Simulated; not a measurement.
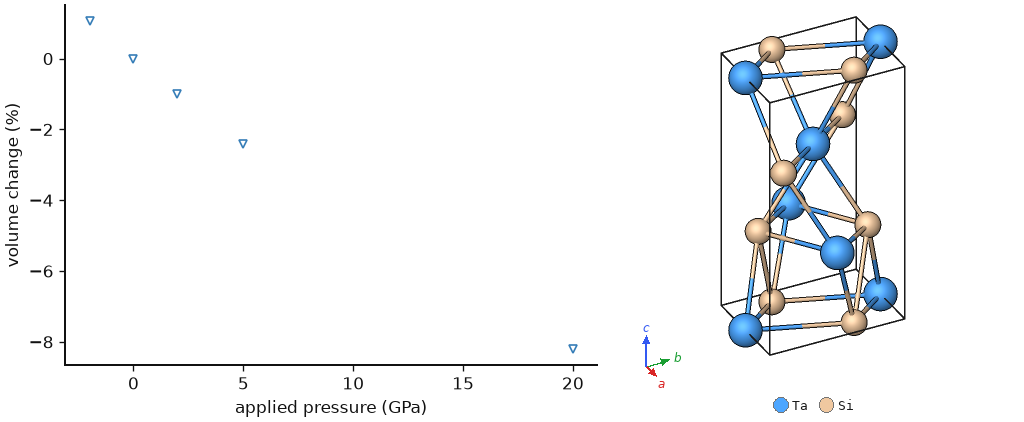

Plotted: volume change against applied pressure for TaSi₂, space group P6_422 (No. 181). The conventional cell is drawn beside the plot.

Structure:
```
Ta Si
1.0
     4.76100    0.00000    0.00000
    -2.38050    4.12310    0.00000
     0.00000    0.00000    6.55610
Ta Si
3 6
Cartesian
  2.3805 0.0000 0.0000
  1.1903 2.0615 4.3707
  -1.1903 2.0615 2.1854
  0.0000 1.3136 0.0000
  3.6234 0.6568 4.3707
  1.2429 3.4663 2.1854
  2.3805 2.8095 0.0000
  -1.2429 3.4663 4.3707
  1.1376 0.6568 2.1854
```

How it was computed, with an electronic-structure code: volume, enthalpy and cell of a crystal along a series of hydrostatic pressures at zero temperature, keeping its symmetry; changes are against the given cell; the k mesh follows the cell and the gap; plane waves with PAW datasets, Γ-centred k mesh. Level: PBEsol, no spin polarisation.

```csv
setting,value
wave cutoff,420 eV
occupations,Gaussian
k mesh at zero pressure,12×12×6
smearing width at zero pressure,0.1 eV
```

The point at applied pressure 10 GPa is left out of the plot. What does the calculation give there?

| applied pressure (GPa) | volume change (%) |
| --- | --- |
| 10 | −4.53 |

Cost: 6 timed runs behind this (inputs of 9 atoms) needed 41 to 93 s of wall time each (median 77 s), on 2 to 4 threads of Arm Neoverse V1 or Intel Xeon Platinum 8259CL (Skylake/Cascade Lake). For example: PBEsol cell relaxation, 41 s on 4 threads. The hosts were shared, so the times are rough. The program was a development build.
